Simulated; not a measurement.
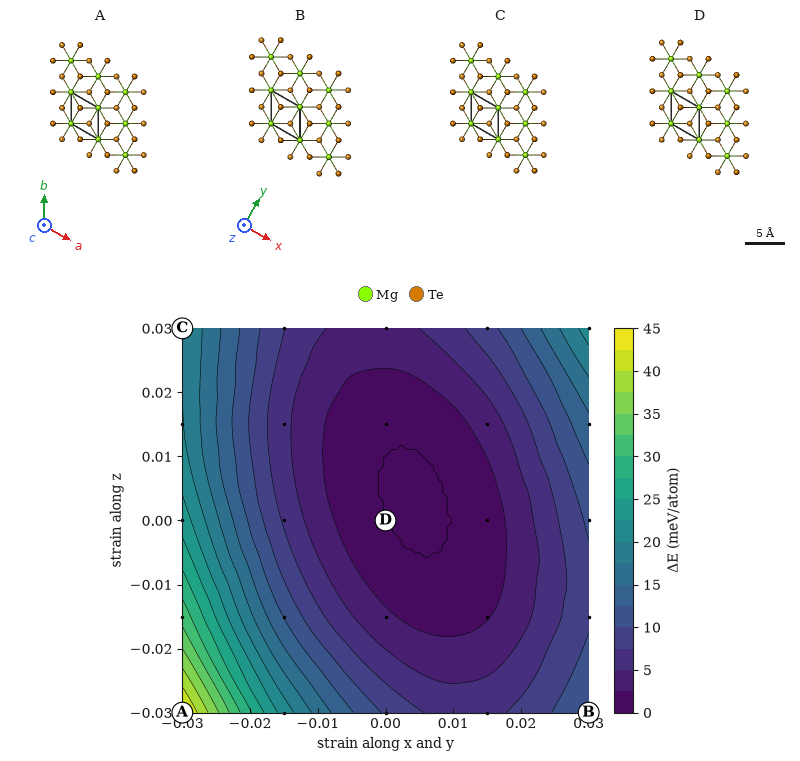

Energy scan for solid MgTe (P6_3/mmc), in which the cell is strained equally along x and y and separately along z, with the atoms kept at their fractional coordinates. x, y and z are the Cartesian axes of the input. The map is interpolated between the computed points (dots). The lettered frames are marked on it. The picture is a ball-and-stick view of the cell of the calculation, repeated 2 × 2 × 1 with one cell outlined, seen along the c axis.

All numbers below come from DFT PBE, scalar-relativistic, plane waves, PAW. Set-up: plane-wave cutoff 420 eV; k-point mesh 9 × 9 × 4; occupations gaussian; smearing width 0.05 eV; no spin polarisation. Energies (free energies at the smearing named) are counted from the cell as listed in its source, which wasn't relaxed.

> Describe the energy landscape.

In pairs of (strain along x and y; strain along z): the lowest computed point lies at (0.000, 0.000) (0.0 meV/atom), the highest at (−0.030, −0.030) (43.3 meV/atom). The valley is tilted: raising the in-plane strain is made harder by raising the strain along z (cross term 0.37 of the geometric mean of the two curvatures). Over the ranges scanned the energy rises more along the first axis, the in-plane strain. The pressure runs from −3.0 GPa at (0.030, 0.030) to 5.9 GPa at (−0.030, −0.030). The frames lie at A (−0.030, −0.030): 43.3 meV/atom, B (0.030, −0.030): 12.2 meV/atom, C (−0.030, 0.030): 20.0 meV/atom, D (0.000, 0.000): 0.0 meV/atom.

Time and hardware: 25 of the runs behind this (PBE single point; inputs of 4 atoms) needed 2.9 to 3.9 s of wall time each (median 3.2 s), on one thread (processor not recorded). Launch command: `dft run input.yaml --threads 1 --pin off --max-ram 1228MiB --backend cpu --events-out ev --progress --plain --runs-dir out`. The program was a development build.
